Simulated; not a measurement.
Here is a crystal structure:

```
Cs Au
1.0
     4.25800    0.00000    0.00000
     0.00000    4.25800    0.00000
     0.00000    0.00000    4.25800
Cs Au
1 1
Direct
  0.50000 0.50000 0.53523
  0.00000 0.00000 0.00000
```

### Give a crystallographic description of this input.

The material is CsAu. It belongs to space group P4mm (No. 99) and has a primitive tetragonal lattice. There are 2 atoms in the cell: 1 Cs, 1 Au. Each Cs has eight Au in a cubic arrangement at 3.60 to 3.78 Å. Au is linked to eight Cs in a cubic arrangement at 3.60 to 3.78 Å. The bonds build a three-dimensional framework.

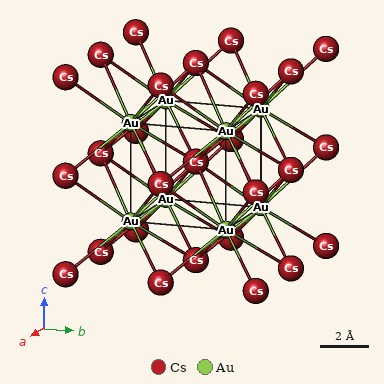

We look at a ball-and-stick model of the crystal slightly off an axis. The box is the conventional unit cell; atoms on or close to its faces, edges and corners are drawn wherever they repeat. The first bonded neighbours in the surrounding cells are also shown. Colours: caesium red, gold green.

The initial geometry was a measured structure from the Crystallography Open Database. The cell was then strained or its atoms displaced on purpose. It went into a calculation with the program.

Timing: the PBEsol single point behind this (2 atoms in its input) needed 6.2 s of wall time on one thread (processor not recorded). Command: `dft run input.yaml --threads 1 --pin off --max-ram 1331MiB --backend cpu --events-out ev --progress --plain --runs-dir out`. The program was a development build.
